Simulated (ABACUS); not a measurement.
# Energy of CsPbCl$_{3}$ along an even scaling of the cell

System: CsPbCl$_{3}$ (5 atoms in the cell).
Method: Kohn-Sham DFT of a periodic cell, PBEsol, PseudoDojo NC SR 0.4.1 PBEsol standard, no spin polarisation (ABACUS 3.10.1).

The 7 runs differ only in the geometry, by an even scaling of the cell at fixed fractional positions. The structure derives from an entry of the Crystallography Open Database.

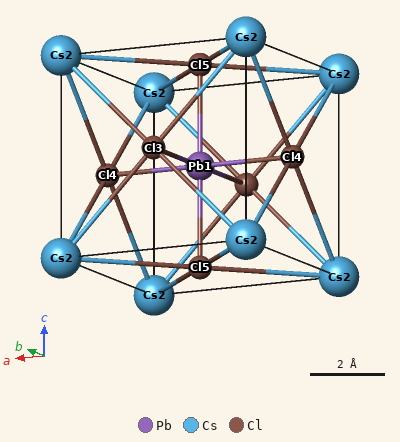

Figure 1. The structure of run 4 (ball-and-stick view of the cell of the calculation, seen at an oblique angle; atoms are numbered from 1 in the order of the input).

**Input file of run 4**
```
INPUT_PARAMETERS
suffix              CsPbCl3
calculation         scf
basis_type          pw
pseudo_dir          ./
symmetry            1
dft_functional      pbesol
ecutwfc             63
pseudo_rcut         7
nspin               1
nbands              27
ks_solver           dav
smearing_method     fd
smearing_sigma      0.00367493
scf_thr             1e-08
scf_nmax            100
mixing_type         broyden
mixing_beta         0.7
cal_force           1
cal_stress          1
kpar                4
```

**File STRU of run 4**
```
ATOMIC_SPECIES
Pb 207.2000 Pb.upf
Cs 132.9055 Cs.upf
Cl 35.4500 Cl.upf

LATTICE_CONSTANT
1.8897261246

LATTICE_VECTORS
5.6050000000 0.0000000000 0.0000000000
0.0000000000 5.6050000000 0.0000000000
0.0000000000 0.0000000000 5.6050000000

ATOMIC_POSITIONS
Direct

Pb
0.0
1
0.5000000000 0.5000000000 0.5000000000 1 1 1

Cs
0.0
1
0.0000000000 0.0000000000 0.0000000000 1 1 1

Cl
0.0
3
0.5000000000 0.0000000000 0.5000000000 1 1 1
0.0000000000 0.5000000000 0.5000000000 1 1 1
0.5000000000 0.5000000000 0.0000000000 1 1 1
```

**File KPT of run 4**
```
K_POINTS
0
Gamma
5 5 5 0 0 0
```

Command:
```bash
OMP_NUM_THREADS=1 mpirun -np 4 abacus > log
```

Run 3 differs from it as follows:
```diff
-5.6050000000 0.0000000000 0.0000000000
-0.0000000000 5.6050000000 0.0000000000
-0.0000000000 0.0000000000 5.6050000000
+5.5673814169 0.0000000000 0.0000000000
+0.0000000000 5.5673814169 0.0000000000
+0.0000000000 0.0000000000 5.5673814169
```

**Results, with one run withheld**

```csv
run,volume per atom (Å³),"free energy per atom, from the lowest run given (meV)",pressure (GPa),gap on the mesh (eV)
1,33.104,13.67,2.00,2.71
2,33.809,6.38,1.32,2.76
3,34.513,?,?,?
4,35.217,0.00,0.17,2.86
5,35.922,0.35,−0.32,2.90
6,36.626,2.71,−0.76,2.94
7,37.330,6.88,−1.15,2.98
```

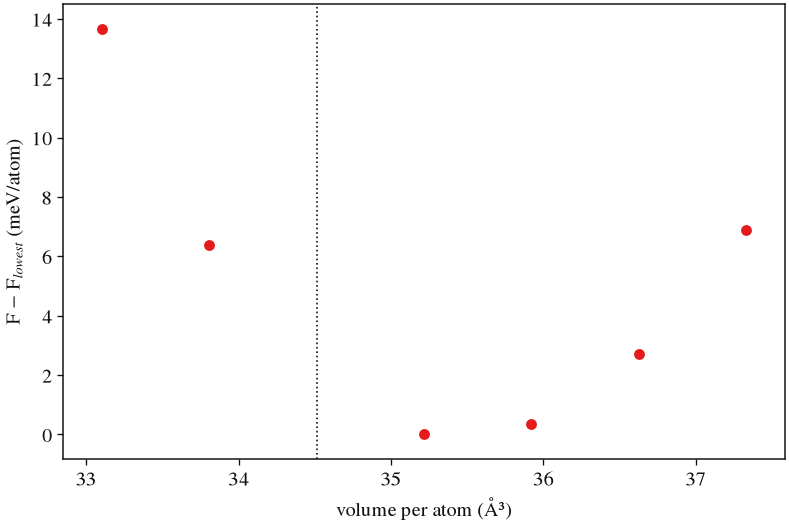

Figure 2. Free energy per atom of the runs given; the dotted line marks run 3.

Estimate the energy of run 3 from the others.

A cubic polynomial in V^(−2/3) (the Birch–Murnaghan form), fitted to the 6 runs given, misses them by at most 0.01 meV per atom. With x = V^(−2/3) − 0.09296 Å⁻², it reads F = −0.054671 + 437.36 x + 7.2493e+05 x² + 2.4748e+06 x³ (meV per atom). At run 3 it gives 1.93 meV per atom, and the run itself gives 1.92. The slope of the fit gives a pressure −dF/dV of 0.71 GPa there, and the run prints 0.71 GPa. The fit has its minimum at 35.455 Å³ per atom, where V d²F/dV² gives 24.9 GPa: the bulk modulus at this level, since symmetry fixes the shape and the positions. The gap on the mesh goes, without turning, from 2.71 eV in run 1 to 2.98 eV in run 7; run 3 has 2.81 eV. These are gaps of this functional on this mesh, which can miss the band edges; they aren't the measured gap.

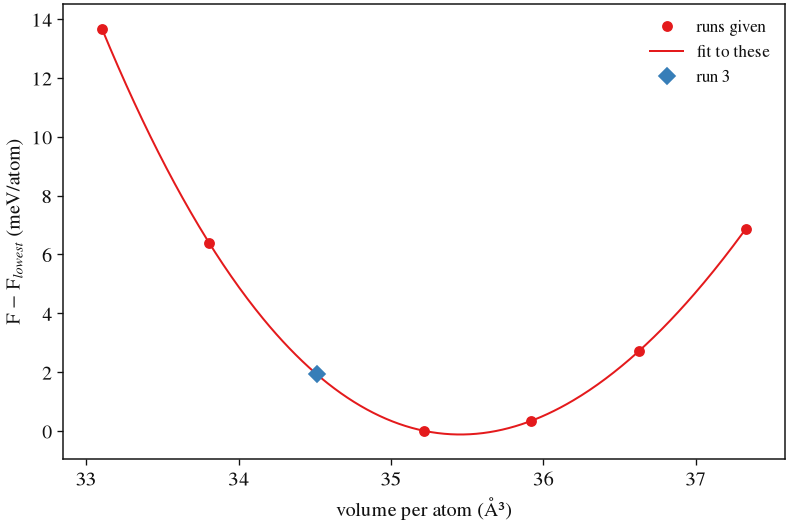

Figure 3. The fit and the withheld run.

**Some lines of the output (run 3)**
```
[...]
                          Volume (Bohr^3) = 1164.53
                             Volume (A^3) = 172.565
 E_Fermi        0.3414589432         4.6457872609
 E_Fermi        0.3681628261         5.0091122263
 E_Fermi        0.3650524708         4.9667936721
 E_Fermi        0.3983508602         5.4198415023
 E_Fermi        0.3672609342         4.9968413573
 E_Fermi        0.3672100555         4.9961491179
 E_KS(sigma->0) -285.9793249781      -3890.9483298964
 E_Fermi        0.3672172930         4.9962475887
 final etot is -3890.9483299 eV
 EFERMI = 4.9962475887 eV
 TOTAL-PRESSURE: 7.110003 KBAR
 !FINAL_ETOT_IS -3890.9483298964360074 eV
```

Notes: Spin–orbit coupling is left out, which matters for Pb.

Cost: 7 timed runs behind this (PBEsol equation of state; inputs of 5 atoms) took 16 to 22 s of wall time each (median 17 s), on 4 MPI ranks of AMD EPYC 7R43 (Zen 3). The hosts were shared with other jobs, which can slow a run.
